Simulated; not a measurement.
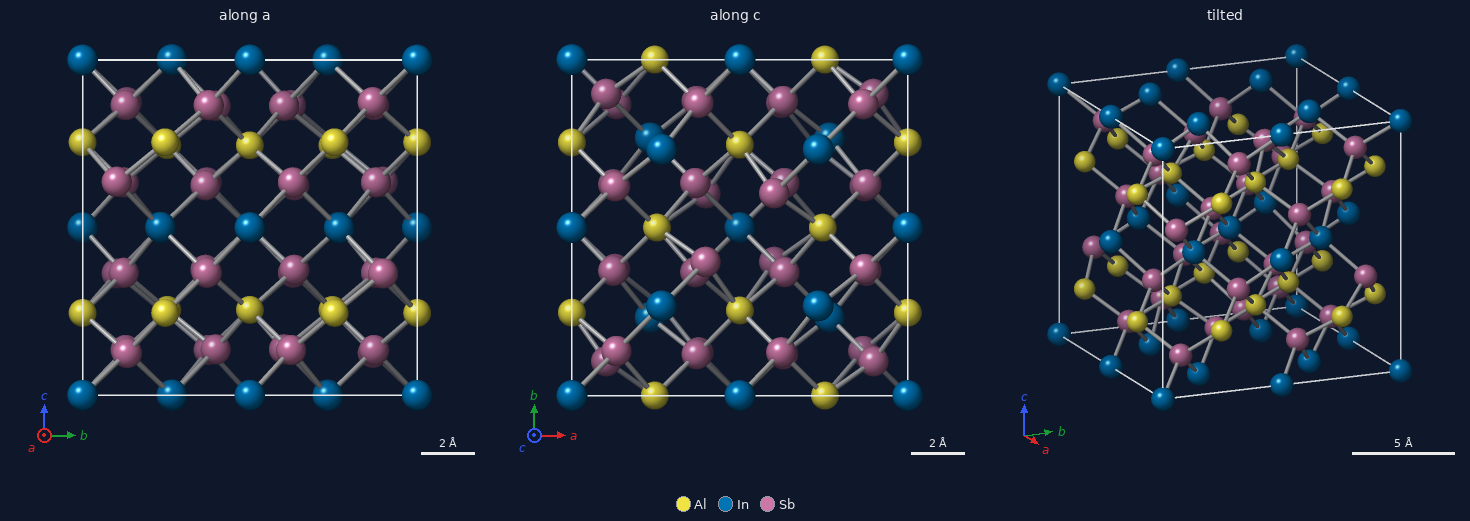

This ball-and-stick model is shown along the a axis, along the c axis and slightly off an axis. The drawn cell (a repeat of the simulation cell) is outlined; an atom on or near a face, edge or corner is repeated at each equivalent position.

The box has a = 12.836 Å, b = 12.836 Å, c = 12.861 Å, α = 90.00°, β = 90.00°, γ = 90.00°.

The composition is Al8In7Sb16.

Question: What does the coordination shell of Al look like?

Answer: Each Al has four Sb in a distorted tetrahedral arrangement at about 2.7 Å.

Question: To which atoms is each In bonded?

Answer: Four Sb in a distorted tetrahedral arrangement at about 2.9 Å.

Question: How do the bonded atoms link up through the crystal?

Answer: The bonds build a three-dimensional framework.

Source of the structure: a structure listed in the Materials Project, repeated into a supercell with a point defect put in. The atoms were relaxed in a fixed cell with the program, DFT PBE, scalar-relativistic, plane waves, PAW.

Time and hardware: the PBE relaxation behind this (31 atoms in its input) needed 6.7 min of wall time on 4 threads of AMD EPYC 9R45 (Zen 5), with a peak memory of 4.6 GiB. The host was shared, and the program was a development build.
